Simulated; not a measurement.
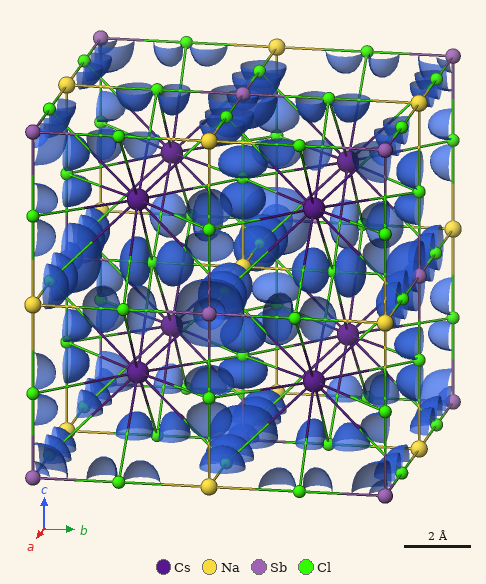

Figure. Cs2NaSbCl6. Density of the Kohn–Sham states from −0.6 to 0.0 eV about the valence-band maximum (the top of the valence band), scaled to one electron a cell: blue surface at 0.015 1/Å³, in the conventional cell seen slightly off an axis.

Space group Fm-3m. Spin-orbit coupling, left out here, splits and shifts the levels of such heavy elements, by tenths of an eV up to several eV. The cell comes from a database of computed structures, not from a measurement.

Method: DFT PBE, scalar-relativistic, plane waves, PAW.

The plotted fields are those of the smooth pseudo-waves, so they aren't physical inside the PAW spheres.

Input

```
crystal:
  lattice:
    - [0.0, 5.479864, 5.479864]
    - [5.479864, 0.0, 5.479864]
    - [5.479864, 5.479864, 0.0]
  atoms:
    - { symbol: Cs, position: [0.75, 0.75, 0.75] }
    - { symbol: Cs, position: [0.25, 0.25, 0.25] }
    - { symbol: Na, position: [0.5, 0.5, 0.5] }
    - { symbol: Sb, position: [0.0, 0.0, 0.0] }
    - { symbol: Cl, position: [0.756538, 0.243462, 0.243462] }
    - { symbol: Cl, position: [0.243462, 0.243462, 0.756538] }
    - { symbol: Cl, position: [0.243462, 0.756538, 0.756538] }
    - { symbol: Cl, position: [0.243462, 0.756538, 0.243462] }
    - { symbol: Cl, position: [0.756538, 0.243462, 0.756538] }
    - { symbol: Cl, position: [0.756538, 0.756538, 0.243462] }
basis:
  ecutwfc: 420
  fft_grid_basis: typed
kpoints:
  mp_grid: { grid: [4, 4, 4] }
hamiltonian:
  xc: pbe
scf:
  occupations: { method: gaussian, width: 0.05 }
  n_extra_bands: 10
output:
  forces: true
  stress: false
  eigenvalues: true
  bader: false
  write_density: false
  volumetric_format: npy
  band_densities:
    - { e_range: [-2.13, -1.52] }
    - { e_range: [1.52, 2.13] }
    - { e_range: [1.5, 2.53] }
    - { e_range: [-4.15, -1.5] }
    - { e_range: [-5.52, -4.96] }
    - { e_range: [-8.42, -8.23] }
  dos:
    e_range: [-30, 8]
    de: 0.02
    method: { smearing: { sigma: 0.03, scheme: gaussian } }
    projected: { site_lists: { Cl: [Cl], Cs: [Cs], Na: [Na], Sb: [Sb] } }
checkpoint:
  read: start.run
  write: ck
  compress: false
  write_wavefunctions: false
  write_every: 100000
```

Launched as:

```sh
dft run input.yaml --threads 2 --pin off --max-ram 4096MiB --backend cpu --events-out ev --progress --plain --runs-dir out
```

The picture shows the conventional cell (a = 10.96 Å, b = 10.96 Å, c = 10.96 Å, α = 90.00°, β = 90.00°, γ = 90.00°).

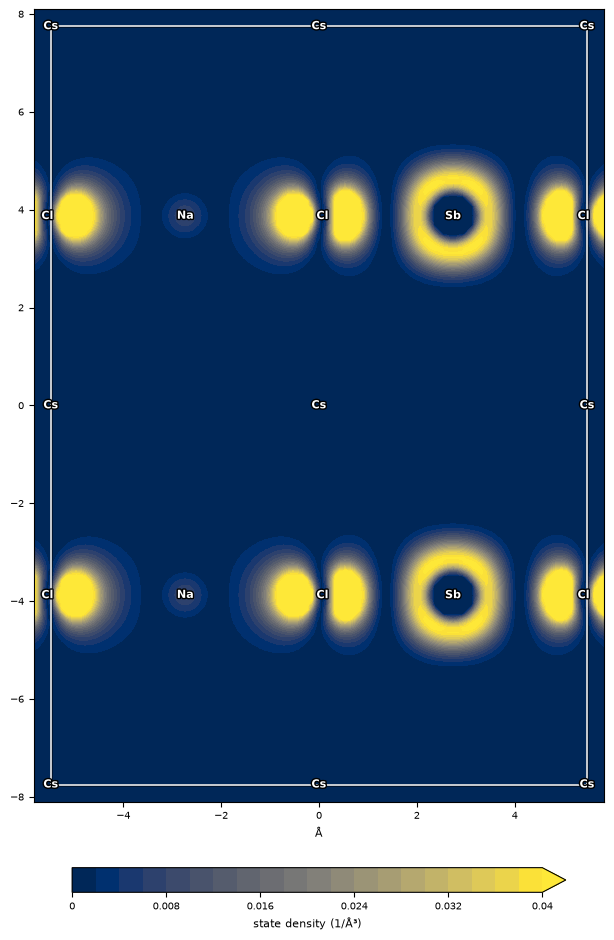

The same field as a map on the (110) plane of the conventional cell.

Question: Which atoms and orbitals make up these states?

Answer: Löwdin projections on the PAW files' atomic orbitals give Cl 3p (75 %) and Sb 5s (20 %).
- In space (atomic cells sized by Bader volumes) the density divides as Cl about 80 %, Sb about 15 %, Na little and Cs little.
- It nearly vanishes midway along the shortest Cl–Sb contact.
- Little of the density lies between the atoms' surroundings.

Run time: 7.1 s on 2 threads of Arm Neoverse V1 (shared host), peak memory 0.65 GiB.
